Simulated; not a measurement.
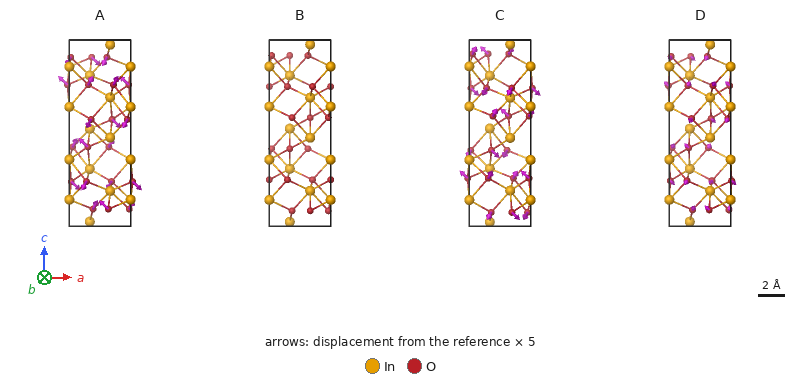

Energy scan for crystalline In₂O₃ (R-3c), in which a normal mode at the zone centre is frozen in with the cell fixed, the amplitude being the largest displacement of an atom. Style: ball-and-stick. Shown: the conventional cell (3 times the calculation's cell), repeated 1 × 1 × 1 with one cell outlined, along the b axis. Purple arrows: displacements from the reference. Lengths and directions refer to the drawn axes.

Method: DFT LDA, scalar-relativistic, plane waves, PAW. Settings: plane-wave cutoff 420 eV; k-point mesh 6 × 6 × 6; occupations gaussian; smearing width 0.05 eV; no spin polarisation. Energies (free energies at the smearing named) are counted from the relaxed crystal.

### Rank the frames from lowest to highest energy.

Lowest first: B (the amplitude 0.00 Å, 0 meV/cell), D (the amplitude −0.10 Å, 255 meV/cell), C (the amplitude 0.175 Å, 780 meV/cell), A (the amplitude −0.20 Å, 1017 meV/cell). Over the whole scan: the harmonic wavenumber of the mode is 376 cm⁻¹, a stable vibration. Of the computed points the lowest is at the amplitude 0.00 Å, 0 meV/cell. At the ends of the scan the energy is 1017 meV/cell (−0.20 Å) and 1017 meV/cell (0.20 Å). The well is symmetric. At the highest point the shortest interatomic distance is 2.06 Å, against 2.11 Å in the reference. The distortion takes the space group from R-3c to R-3.

Wall times, where recorded: LDA single point (9 runs, 10 atoms), 6.7 to 27 s each; LDA phonon run, 6.9 min. They ran on 2 threads of Arm Neoverse V2 or Intel Xeon at 2.5 GHz (Skylake/Cascade Lake). Launch command: `dft run input.yaml --threads 2 --pin off --max-ram 5120MiB --backend cpu --events-out ev --progress --plain --runs-dir out`. This isn't a like-for-like benchmark. The hosts were shared, so the times are rough. The program was a development build.
